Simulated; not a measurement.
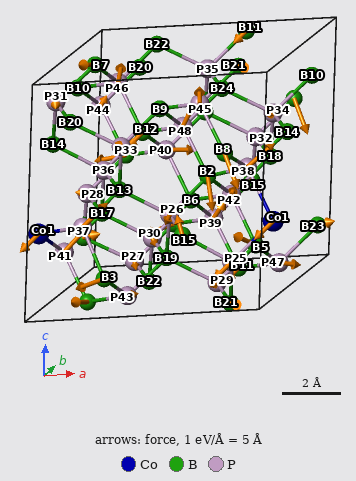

Starting geometry of a defect cell of composition CoB₂₃P₂₄ (cell charge +1) with the computed forces as orange arrows. Style: ball-and-stick. Shown: the cell of the calculation, slightly off an axis.

Case: Co on a B site (b), charge +1, atoms relaxed at the host's cell.

These are results of DFT PBE, scalar-relativistic, plane waves, PAW, not measurements. Settings: plane-wave cutoff 420 eV; k-point mesh 2 × 2 × 2; occupations gaussian; smearing width 0.01 eV; mesh shifted by (0.5, 0.5, 0.5); collinear spin; atoms relaxed in a fixed cell; force threshold 0.025 eV/Å; at most 45 steps.

Question: Is this structure relaxed? If not, where do the atoms go?

Answer: It isn't relaxed: the largest force vector, on B atoms, is 0.28 eV/Å. The final displacements follow the starting forces only in part (cosine between the two patterns 0.68). The largest move is that of a P atom, 0.038 Å along [−1 −1 −1]. Largest moves by element: P 0.038 Å, Co 0.036 Å, B 0.020 Å. The lattice vectors keep their values. Near-neighbour distances that change, for instance: B–P 1.954 → 1.968 Å, B–P 1.950 → 1.943 Å, B–P 1.981 → 1.974 Å. After 3 geometry steps the energy has fallen by 33.0 meV per cell of the calculation. Largest force component: 0.26 eV/Å at the start, 0.016 eV/Å at the end. The run took roughly 2.2 core-minutes on a shared host.

Limits of the set-up: the periodic images lie only 8.3 Å apart, so the values are limited by the cell's size; the cell is charged, on a uniform background, and energies carry no finite-size correction.
